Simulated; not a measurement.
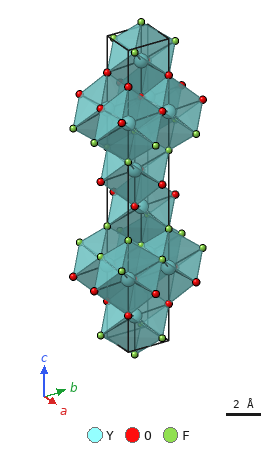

Starting structure of crystalline YOF (set up in R-3m). The picture is a polyhedral view of the conventional cell (3 times the calculation's cell), seen slightly off an axis. Lengths and directions refer to the drawn axes.

Case: relaxed at 6 GPa.

These are results of an electronic-structure code, DFT PBEsol, scalar-relativistic, plane waves, PAW, not measurements.

Input
```yaml
crystal:
  lattice:
    - [1.8794215548, 1.0850845406, 6.2394884379]
    - [-1.8794215548, 1.0850845406, 6.2394884379]
    - [0.0, -2.1701690811, 6.2394884379]
  atoms:
    - { symbol: "Y", position: [0.241463606, 0.241463606, 0.241463606] }
    - { symbol: "Y", position: [0.758536394, 0.758536394, 0.758536394] }
    - { symbol: O, position: [0.1213711671, 0.1213711671, 0.1213711671] }
    - { symbol: O, position: [0.8786288329, 0.8786288329, 0.8786288329] }
    - { symbol: F, position: [0.3697156195, 0.3697156195, 0.3697156195] }
    - { symbol: F, position: [0.6302843805, 0.6302843805, 0.6302843805] }
basis:
  ecutwfc: 420
kpoints:
  mp_grid: { grid: [6, 6, 6] }
hamiltonian:
  xc: pbesol
scf:
  occupations: { method: fixed }
output:
  forces: true
  stress: true
  eigenvalues: true
relax:
  adjacent_minimum: "off"
  f_tol: 0.001
  max_steps: 60
  cell: { stress_tol: 0.02, p_target: 6.0 }
```

Launched with:
```bash
dft run input.yaml --threads 2 --pin off --max-ram 7168MiB --backend cpu --events-out ev --progress --plain --runs-dir out
```

**Predict the outcome.**

Over 7 accepted moves (9 points after the start) the energy rises by 45.5 meV per cell of the calculation. With the target pressure of 6 GPa, the enthalpy E + pV changes by −24.1 meV per cell of the calculation. The pressure goes from 1.99 to 5.99 GPa. The SCF was repeated twice at an unchanged geometry on a basis and grid sized afresh for the cell, which shifted the energy by 6.1 meV per cell of the calculation at most. The largest moves relative to the cell, 0.006 Å, are those of Y1 and Y2. Y2 goes along −c. By element the largest moves are Y 0.006 Å, O 0.005 Å, F 0.003 Å. The drawn cell changes as follows: a = b 3.759 → 3.731 Å (−0.8 %), c 18.718 → 18.541 Å (−0.9 %); the volume changes by −2.4 %. Among the contacts that change: Y1–F5 2.401 → 2.369 Å, Y1–Y2 3.543 → 3.521 Å, Y1–F6 2.406 → 2.386 Å, Y1–O4 2.239 → 2.222 Å. The space group stays R-3m (No. 166). The run took 63 s on 2 threads of AMD EPYC (Zen 3), with other jobs on the host, peak memory 0.42 GiB.

After the run, drawn alike:

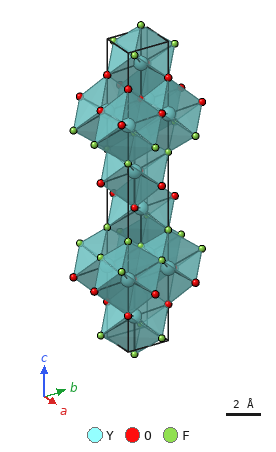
